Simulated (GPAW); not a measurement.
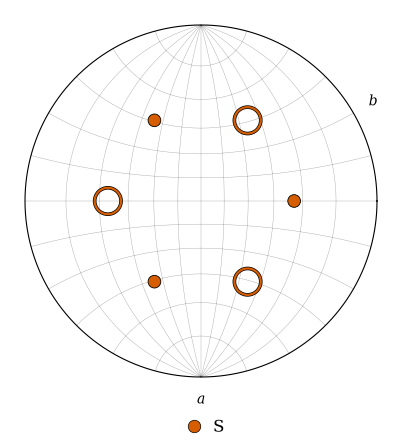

Directions from one hafnium atom at (0, 0, 0) to its bonded neighbours, in stereographic projection down c (filled: above the plane of the page or in it, open: below). Crystal: HfS2, a cell listed in the Materials Project, as set up for an electronic-structure calculation. All values are computed from the atomic coordinates in the standard setting (tolerance 0.002 Å).

Neighbours are counted up to 3.25 Å for S.

```cif
data_structure
_symmetry_space_group_name_H-M 'P 1'
_symmetry_Int_Tables_number 1
_cell_length_a 3.6397
_cell_length_b 3.6397
_cell_length_c 6.0556
_cell_angle_alpha 90.000
_cell_angle_beta 90.000
_cell_angle_gamma 120.000
_cell_volume 69.47
loop_
_atom_site_label
_atom_site_type_symbol
_atom_site_fract_x
_atom_site_fract_y
_atom_site_fract_z
_atom_site_occupancy
Hf1 Hf 0.00000 0.00000 0.00000 1
S1 S 0.33333 0.66667 0.23605 1
S2 S 0.66667 0.33333 0.76395 1
```

**How many neighbours are there, and at what angles?**

6: 6 S at 2.54 Å. Angles between bonds: 89° (6×), 91° (6×), 180° (3×).

**What is the site's symmetry in the crystal?**

Point group -3m (D3d), order 12: one threefold axis, three twofold axes, three mirror planes, an inversion centre. In No. 164, P-3m1 this is Wyckoff position 1a.

The PBE single point behind this (3 atoms in its input) needed 45 s of wall time on one thread of Arm Neoverse V1. The host was shared with other jobs.
